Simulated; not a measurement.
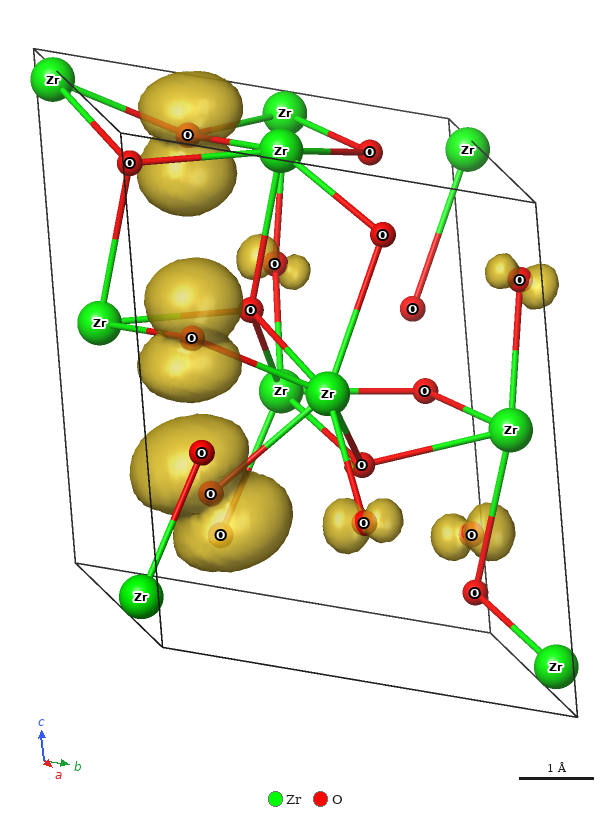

The picture shows: Zr8O17 (cell charge −1, with a compensating background) (cell with a defect). Isosurfaces of the spin density at +0.015 (yellow) and −0.015 e/Å³ (cyan), seen slightly off an axis. Sticks mark near contacts.

Spin-polarised.

All numbers below come from DFT PBEsol, scalar-relativistic, plane waves, PAW.

The density is the valence pseudo-density of a PAW calculation; it isn't the true density close to the nuclei.

```cif
data_structure
_symmetry_space_group_name_H-M 'P 1'
_symmetry_Int_Tables_number 1
_cell_length_a 6.7281
_cell_length_b 7.3114
_cell_length_c 7.3114
_cell_angle_alpha 90.920
_cell_angle_beta 116.257
_cell_angle_gamma 116.257
_cell_volume 279.06
loop_
_atom_site_label
_atom_site_type_symbol
_atom_site_fract_x
_atom_site_fract_y
_atom_site_fract_z
_atom_site_occupancy
Zr1 Zr 0.77799 0.00158 0.06206 1
Zr2 Zr 0.77638 0.49797 0.52403 1
Zr3 Zr 0.26893 0.54848 0.99269 1
Zr4 Zr 0.28901 0.04999 0.52060 1
Zr5 Zr 0.72593 0.94756 0.50644 1
Zr6 Zr 0.70569 0.44603 0.97804 1
Zr7 Zr 0.21679 0.49435 0.43706 1
Zr8 Zr 0.21832 0.99795 0.97546 1
O1 O 0.85762 0.97490 0.82401 1
O2 O 0.89409 0.53872 0.29756 1
O3 O 0.37879 0.81505 0.50732 1
O4 O 0.31415 0.29918 0.92372 1
O5 O 0.02408 0.35565 0.10615 1
O6 O 0.02730 0.86933 0.61695 1
O7 O 0.47096 0.87902 0.13947 1
O8 O 0.46975 0.38685 0.62158 1
O9 O 0.52429 0.61736 0.36035 1
O10 O 0.52512 0.10930 0.87827 1
O11 O 0.97103 0.14050 0.39270 1
O12 O 0.96778 0.62698 0.88211 1
O13 O 0.61548 0.68070 0.99161 1
O14 O 0.68047 0.19674 0.57540 1
O15 O 0.13724 0.52099 0.67523 1
O16 O 0.09876 0.95426 0.20129 1
O17 O 0.49480 0.24802 0.24980 1
```

Describe the spin distribution.

Answer. The largest spin moments sit on O: +0.6 μB in one cell of 25 atoms, with smaller moments on other sites: O (up to +0.17 μB): with much of the spin spread outside that site. The cell of the calculation (25 atoms) carries 1.0 μB of net spin moment. Only one sign reaches the isovalue.

Time and hardware: the PBEsol relaxation behind this (25 atoms in its input) needed 1.7 min (wall time) on 4 threads of Arm Neoverse V2, with a peak memory of 1.1 GiB. Launch command: `dft run input.yaml --threads 4 --pin off --max-ram 10240MiB --backend cpu --events-out ev --progress --plain --runs-dir out`. The host was shared, so the time is rough. The program was a development build.
